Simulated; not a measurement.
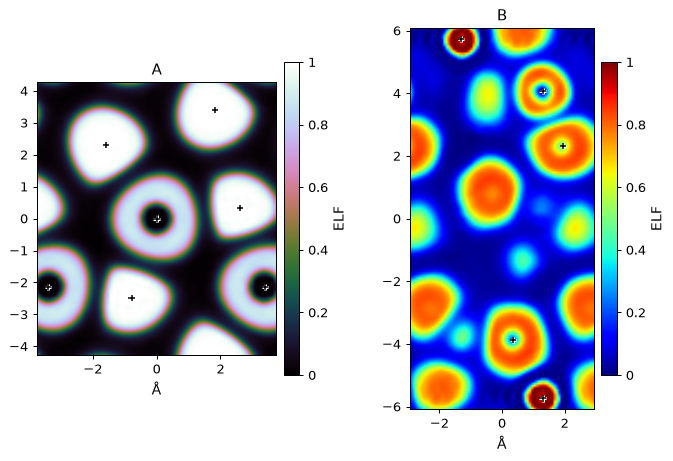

The electron localisation function of 2 systems, each on a plane through atoms (crosses mark nuclei in the plane).

Theory: DFT, PBE, plane waves, PAW.

System 1: BaH₂, the (010) plane of the conventional cell. Space group Pnma; a cell that goes back to a database of computed crystals (as listed there, or changed since), not necessarily the ambient phase; started from the database structure prototype, which need not be the ambient phase.

System 2: LiNbO₃, the (011̄) plane of the calculation cell. Space group R3c; a cell that goes back to a database of computed crystals (as listed there, or changed since), not necessarily the ambient phase; started from the database structure prototype, which need not be the ambient phase.

### Match each panel to its system.

Panel A is system 1, BaH₂: the plane holds Ba and H. Ba–H (2.60 Å): the ELF climbs to about 1 towards the hydrogen (an ionic contact to a hydride ion). Panel B is system 2, LiNbO₃: the plane holds Li, Nb and O. Nb–O (1.88 Å): the ELF peaks at about 0.80 in the valence shell of O, 0.5 Å from its nucleus, and drops to about 0.30 between the two atoms; no localised pair shows between them.

Wall time of the runs: PBE band structure (12 atoms), 5.5 s; PBE relaxation (20 atoms), 3.4 min. They ran on one NVIDIA H100 GPU, with 2 threads of AMD EPYC 7R13 (Zen 3). This isn't a like-for-like benchmark. The hosts were shared, and the program was a development build.
